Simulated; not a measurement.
Single-point calculation, with input and output: AlNi₃

AlNi₃ (Pm-3m, 4 atoms in the cell), computed with DFT PBE, scalar-relativistic, plane waves, PAW, spin-polarised.

The structure derives from a Materials Project entry.

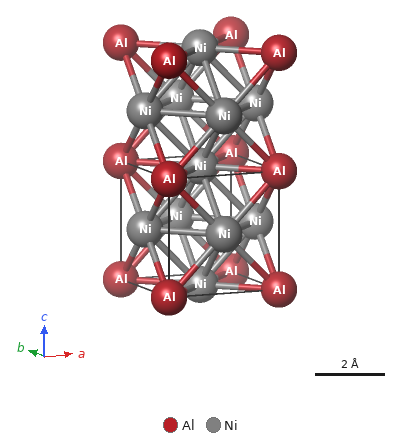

The input geometry (ball-and-stick view of the cell of the calculation, repeated 1 × 1 × 2, seen slightly off an axis). An atom can appear more than once, as a periodic image. Near neighbours in the periodic cell (some may lie outside the picture): Al has 12 Ni at 2.49 Å; Ni has 4 Al at 2.49 Å and 8 Ni at 2.49 Å.

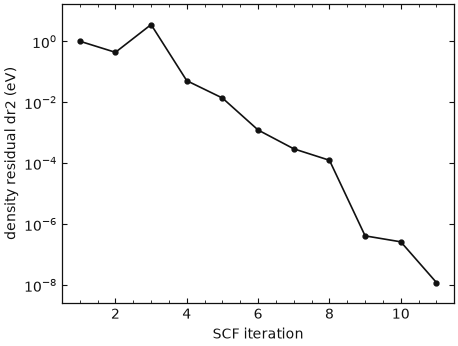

Convergence of the self-consistent field: density residual dr2 against the SCF iteration. The residual comes down, with one marked jump up, by a factor of about 8, at step 3.

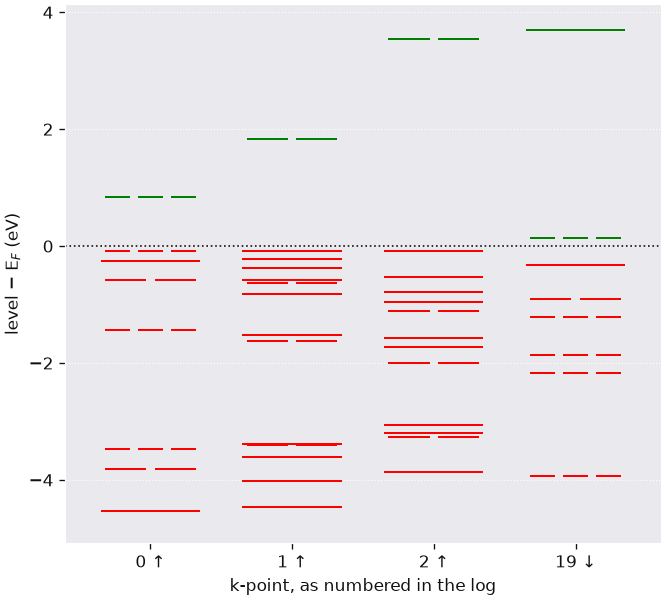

Kohn–Sham levels near the Fermi level (dotted) at the few k-points that the log prints; levels within 0.02 eV of each other stand side by side. The system is metallic on the full mesh.

These pictures come from the run below.

Input
```yaml
crystal:
  lattice:
    - [3.5230547267, 0.0, 0.0]
    - [0.0, 3.5230547267, 0.0]
    - [0.0, 0.0, 3.5230547267]
  atoms:
    - { symbol: Al, position: [0.0, 0.0, 0.0] }
    - { symbol: Ni, position: [0.0, 0.5, 0.5], spin: 2.0 }
    - { symbol: Ni, position: [0.5, 0.0, 0.5], spin: 2.0 }
    - { symbol: Ni, position: [0.5, 0.5, 0.0], spin: 2.0 }
basis:
  ecutwfc: 420
kpoints:
  mp_grid: { grid: [6, 6, 6] }
hamiltonian:
  xc: pbe
scf:
  occupations: { method: gaussian, width: 0.1 }
  lower_state_search: "off"
output:
  forces: true
  stress: true
  eigenvalues: true
  populations: true
magnetization:
  spin_polarized: true
```

Command:
```bash
dft run input.yaml --threads 4 --pin off --max-ram 11264MiB --backend cpu --events-out ev --progress --plain --runs-dir out
```

The program's output
```
Engine: dft, x86_64-unknown-linux-gnu
Pseudopotentials: kind: paw
Pseudopotential: Al, paw, valence charge 3, recommended cutoff 420 eV (normal), Al.paw
Pseudopotential: Ni, paw, valence charge 18, recommended cutoff 420 eV (normal), Ni.paw
Functional definition: PBE
  parameter kappa = 0.804
  parameter beta = 0.06672455060314922
  exchange = pbe_x(kappa = kappa, mu = beta*pi^2/3)
  correlation = pbe_c(beta = beta)
Crystal: 4 atoms, lattice volume = 43.728 Å³
Basis set: ecut = 420 eV, 847 PW (Γ), exchange–correlation on 48×48×48 points (8 copies of the dense FFT grid, shifted against one another)
Bands: 38, of which v1, the nominal top of the filled ones, is band 29 counted from 1 (28 counted from 0)
Symmetry: 48 space group operations
Space group: Pm-3m (ITA 221), of the structure as read, at distance tolerance 3.5e-5 Å
Magnetic group: BNS 221.92 (UNI 1594), of the structure as read, at distance tolerance 3.5e-5 Å
k-points: 20 of 216
Non-local potential: Al, projectors of the file, l = 0: 2, l = 1: 2, l = 2: 1
Non-local potential: Ni, projectors of the file, l = 0: 3, l = 1: 2, l = 2: 3, l = 3: 1
PAW form: soft (Blöchl's): semilocal exchange-correlation on the pseudo side does not see the compensation charge
PAW one-centre angular grid: Al, 110 points (default); XC on 64 Gauss nodes
PAW one-centre angular grid: Ni, 590 points (default); XC on 64 Gauss nodes
Initial density: superposition of atomic densities (chi_scale 0.1, normalization cell)
Starting moments: Σ|m| = 6 μB on 3 of 4 sites
Initial wavefunctions: pseudopotential atomic-orbital guess
Functional: x = pbe(κ = 0.804, μ = 0.2195149727645171), c = pbe(β = 0.06672455060314922)
iter 1 solved again at ethr=1.80e-3 eV; its pass at ethr=3.10e-3 eV (dr2=1.02e0 eV) is discarded
SCF iter   1: F=—  HF=-18057.128497 eV  |F-HF|=—  |Δ(HF+E_count)|=         —  Δρ=1.67e-1 (↑1.27e-1 ↓1.67e-1)  dr2=1.02e0  dr2_m=8.56e0  M=1.819 μB ∫|m|=2.355 μB  β_m=0.30  ethr=1.80e-3  ⟨swp⟩=1.0  Hψ=7713  notcnv=0
Mixer restart at iter 1: flushing history
preconditioner: auto → Kerker (q_TF=auto, 2.852 Å⁻¹)  [metal: Δε(μ)=0.054 eV  Ē_g=10.339 eV  σ=0.100 eV  W_gap=0.29  n_scr=18 (ndim 8)  ℏωp=32.3 eV  f_vac=0.000  D(μ)=2.68/eV (n_scr^D=26)]
spin=Collinear: Kerker preconditioning applied to the charge; magnetization (m = ρ↑ − ρ↓) channel mixes plain (no charge-response kernel on spin).
spin-set hold released at iteration 1 (the charge has settled, or the pull on large starting moments outlasts its swing): the magnetisation degrees of freedom join the quasi-Newton model from the next iteration; the mixer history was flushed
SCF iter   2: F=—  HF=-18057.634163 eV  |F-HF|=—  |Δ(HF+E_count)|=   5.06e-1  Δρ=1.24e-1 (↑1.11e-1 ↓1.24e-1)  dr2=4.40e-1  dr2_m=5.46e0  M=1.505 μB ∫|m|=2.084 μB  β_m=0.61  ethr=1.79e-3  ⟨swp⟩=2.1  Hψ=1903  notcnv=0
SCF iter   3: F=—  HF=-18058.971071 eV  |F-HF|=—  |Δ(HF+E_count)|=    1.34e0  Δρ=8.02e-2 (↑3.65e-2 ↓8.02e-2)  dr2=3.58e0  dr2_m=1.97e-1  M=0.565 μB ∫|m|=0.960 μB  β_m=0.48  ethr=7.72e-4  ⟨swp⟩=3.2  Hψ=3234  notcnv=0  defer=55
SCF iter   4: F=—  HF=-18058.340644 eV  |F-HF|=—  |Δ(HF+E_count)|=   6.30e-1  Δρ=1.64e-2 (↑7.61e-3 ↓1.64e-2)  dr2=5.15e-2  dr2_m=3.99e-2  M=0.635 μB ∫|m|=0.961 μB  β_m=0.71  ethr=7.72e-4  ⟨swp⟩=3.0  Hψ=3173  notcnv=0  defer=121
SCF iter   5: F=—  HF=-18058.366929 eV  |F-HF|=—  |Δ(HF+E_count)|=   2.63e-2  Δρ=4.25e-3 (↑4.25e-3 ↓3.42e-3)  dr2=1.39e-2  dr2_m=1.16e-3  M=0.731 μB ∫|m|=0.997 μB  β_m=0.85  ethr=9.03e-5  ⟨swp⟩=2.3  Hψ=2399  notcnv=0  defer=124
SCF iter   6: F=—  HF=-18058.365806 eV  |F-HF|=—  |Δ(HF+E_count)|=   1.12e-3  Δρ=1.88e-3 (↑1.88e-3 ↓5.42e-4)  dr2=1.24e-3  dr2_m=3.45e-4  M=0.733 μB ∫|m|=0.945 μB  β_m=0.86  ethr=2.44e-5  ⟨swp⟩=2.0  Hψ=1921  notcnv=0  defer=124
SCF iter   7: F=—  HF=-18058.365564 eV  |F-HF|=—  |Δ(HF+E_count)|=   2.41e-4  Δρ=5.51e-4 (↑5.51e-4 ↓5.31e-4)  dr2=2.99e-4  dr2_m=6.31e-6  M=0.726 μB ∫|m|=0.925 μB  β_m=0.93  ethr=2.18e-6  ⟨swp⟩=2.0  Hψ=2020  notcnv=0  defer=124
SCF iter   8: F=—  HF=-18058.365556 eV  |F-HF|=—  |Δ(HF+E_count)|=   7.64e-6  Δρ=5.12e-4 (↑1.70e-4 ↓5.12e-4)  dr2=1.26e-4  dr2_m=1.45e-5  M=0.727 μB ∫|m|=0.926 μB  β_m=0.83  ethr=5.24e-7  ⟨swp⟩=1.0  Hψ=1396  notcnv=0  defer=124
SCF iter   9: F=—  HF=-18058.365533 eV  |F-HF|=—  |Δ(HF+E_count)|=   2.31e-5  Δρ=8.69e-5 (↑6.48e-5 ↓8.69e-5)  dr2=4.16e-7  dr2_m=2.26e-6  M=0.726 μB ∫|m|=0.924 μB  β_m=0.85  ethr=2.22e-7  ⟨swp⟩=2.2  Hψ=1926  notcnv=0  defer=124
SCF iter  10: F=—  HF=-18058.365543 eV  |F-HF|=—  |Δ(HF+E_count)|=   9.90e-6  Δρ=2.55e-5 (↑2.55e-5 ↓1.04e-5)  dr2=2.65e-7  dr2_m=6.48e-8  M=0.725 μB ∫|m|=0.923 μB  β_m=0.92  ethr=1.75e-10  ⟨swp⟩=9.7  Hψ=7324  notcnv=0
SCF iter  11: F=-18058.365543 eV  HF=-18058.365543 eV  |F-HF|=1.65e-8  |Δ(HF+E_count)|=   7.76e-9  Δρ=3.32e-6 (↑3.20e-6 ↓3.32e-6)  dr2=1.22e-8  dr2_m=4.21e-10  M=0.725 μB ∫|m|=0.923 μB  ethr=1.75e-10  ⟨swp⟩=2.9  Hψ=4541  notcnv=0
SCF 1 converged in 11 iterations: F = -18058.365543 eV  dr2 = 1.22e-8
  greatest PAW one-centre occupation: 1.001 electrons in one spin orbital (limit 2), on the Ni atom at site 3 (counted from 0), in its partial waves of l = 1
SCF converged after 11 iterations
Magnetization: 0.7249 μB (28.8624 up, 28.1376 down)
Absolute magnetization: 0.9237 μB (∫|ρ↑−ρ↓|, with the PAW one-centre terms)
Spin contamination: 0.0093 ħ² per cell (⟨S²⟩ above its minimum at these occupations)
Per-site moments (μB) at R_I (Å): [(-0.018328880730462148, 1.0276100536931165), (0.2707774246417913, 1.0276100536931165), (0.2707774246417905, 1.0276100536931165), (0.2707774246417913, 1.0276100536931165)]
Free energy (F): -18058.365543 eV
Harris-Foulkes:  -18058.365543 eV  (|F-HF|=1.65e-8)
Internal energy: -18058.350872 eV  (E = F + TS)
E sigma→0 (E₀):  -18058.358208 eV
Entropy (-TS):   -0.014671 eV (-3.668 meV/atom)
Fermi energy:    16.467469 eV
--- Per-component energies (eV) ---
  E_band       = -901.517866
  E_kinetic    = 879.124619
  E_local      = -11867.084674  (includes V_loc(G=0)·N_el)
  E_nonlocal   = 1916.693097
  E_hartree    = 5057.050565
  E_xc         = -297.765687
  E_vxc        = -361.835214  (∫ρ·V_xc dr)
  E_paw        = -5358.190959  (= ΣΔE_a)
  E_vpaw       = -1582.532776  (= ΣTr[D̂ρ^β])
  E_aug_tail   = 0.001709  (compensation charges beyond the density's cutoff)
  E_ewald      = -8388.179542
  E_smearing   = -0.014671  (= −TS)
  E_closure    = 0.000000  (closes the sum)
  Σ components = -18058.365543   (vs F -18058.365543, Δ=0.00e0)
--- Forces (eV/Å), atoms counted from 1 ---
  atom   1  Al    -0.00000000     0.00000000     0.00000000
  atom   2  Ni     0.00000000    -0.00000000     0.00000000
  atom   3  Ni     0.00000000    -0.00000000     0.00000000
  atom   4  Ni     0.00000000    -0.00000000     0.00000000
  max |Σ_I F_I| component: 1.42e-28 eV/Å
--- Stress (GPa, compression-positive) ---
        7.361247      -0.000000      -0.000000
        0.000000       7.361247       0.000000
        0.000000       0.000000       7.361247
  P = ⅓ Tr σ = 7.3612 GPa (73.612 kbar)
--- Band table (eV; the first three rows and the last of 40) ---
  k-point 0 ↑: bands = ["-86.7266", "-86.6933", "-86.6933", "-47.1799", "-47.1799", "-47.1799", "-47.0917", "-47.0917", "-47.0917", "-47.0323", "-47.0323", "-47.0323", "6.2499", "11.9398", "12.6458", "12.6458", "13.0032", "13.0032", "13.0032", "15.0313", "15.0313", "15.0313", "15.8868", "15.8868", "16.2129", "16.3872", "16.3872", "16.3872", "17.3036", "17.3036", "17.3036", "23.1579", "23.1579", "24.0252", "28.9144", "28.9144", "28.9144", "30.6681"]
  k-point 1 ↑: bands = ["-86.7246", "-86.6953", "-86.6933", "-47.1743", "-47.1743", "-47.1706", "-47.0933", "-47.0933", "-47.0921", "-47.0425", "-47.0363", "-47.0363", "6.5957", "11.9991", "12.4556", "12.8626", "13.0624", "13.0624", "13.0829", "14.8435", "14.8435", "14.9438", "15.6539", "15.8366", "15.8366", "15.8875", "16.0866", "16.2513", "16.3875", "18.2968", "18.2968", "23.1244", "23.7013", "25.4333", "27.2766", "27.2766", "28.0600", "29.4328"]
  k-point 2 ↑: bands = ["-86.7195", "-86.7003", "-86.6933", "-47.1611", "-47.1611", "-47.1450", "-47.0983", "-47.0983", "-47.0929", "-47.0700", "-47.0445", "-47.0445", "7.5967", "11.0379", "12.5950", "13.2078", "13.2078", "13.2705", "13.4008", "14.4695", "14.4695", "14.7403", "14.9019", "15.3653", "15.3653", "15.5122", "15.6761", "15.9454", "16.3882", "20.0086", "20.0086", "23.0389", "24.0672", "24.5544", "24.5544", "26.1972", "27.7931", "29.4122"]
  k-point 19 ↓: bands = ["-86.3609", "-86.3609", "-86.3609", "-46.8622", "-46.8622", "-46.8622", "-46.8351", "-46.7343", "-46.7343", "-46.7343", "-46.6456", "-46.6456", "10.6996", "12.5391", "12.5391", "12.5391", "14.2931", "14.2931", "14.2931", "14.5999", "14.5999", "14.5999", "15.2627", "15.2627", "15.2627", "15.5572", "15.5572", "16.1460", "16.6005", "16.6005", "16.6005", "20.1581", "20.8085", "20.8085", "20.8085", "34.7387", "34.7387", "36.6695"]
--- Löwdin populations: 4 sites ---
  site symbol       q [e]    m [muB]
     0     Al      3.5566    -0.0517
     1     Ni     17.6244     0.2686
     2     Ni     17.6244     0.2686
     3     Ni     17.6244     0.2686
  spilling = 0.010002 (of n_electrons = 57.000000)
```

File populations.tsv
```
# site	symbol	l	j	q_up	q_dn
# orbitals = lowdin
# n_electrons = 57.000000
# spilling = 0.010002
0	Al	0_3S	-	0.582310	0.582422
0	Al	1_3P	-	1.170180	1.221722
1	Ni	0_3S	-	0.993536	0.993647
1	Ni	0_4S	-	0.364019	0.369910
1	Ni	1_3P	-	2.997170	2.997298
1	Ni	2_3D	-	4.591770	4.317064
2	Ni	0_3S	-	0.993536	0.993647
2	Ni	0_4S	-	0.364019	0.369910
2	Ni	1_3P	-	2.997170	2.997298
2	Ni	2_3D	-	4.591770	4.317064
3	Ni	0_3S	-	0.993536	0.993647
3	Ni	0_4S	-	0.364019	0.369910
3	Ni	1_3P	-	2.997170	2.997298
3	Ni	2_3D	-	4.591770	4.317064
```

Results in brief

```tsv
quantity	value
outcome	converged
space group (tolerance 0.01 Å)	Pm-3m (221)
electrons treated	57
free energy	−18058.3655 eV
Fermi energy	16.467 eV
gap on the k-point mesh	none (metallic)
net moment of the cell	0.72 μB
integrated absolute moment	0.92 μB
pressure	7.36 GPa
largest force (length of the vector)	under 0.001 eV/Å
hardware	4 threads of Intel Xeon @ 2.50GHz (Skylake/Cascade Lake), 189 GiB of memory available, shared host
wall time	4.2 s (CPU time 11 s)
peak memory	0.37 GiB
```

Notes

The cell is under a pressure of 7.4 GPa at this level, so it is not at its volume of zero pressure.
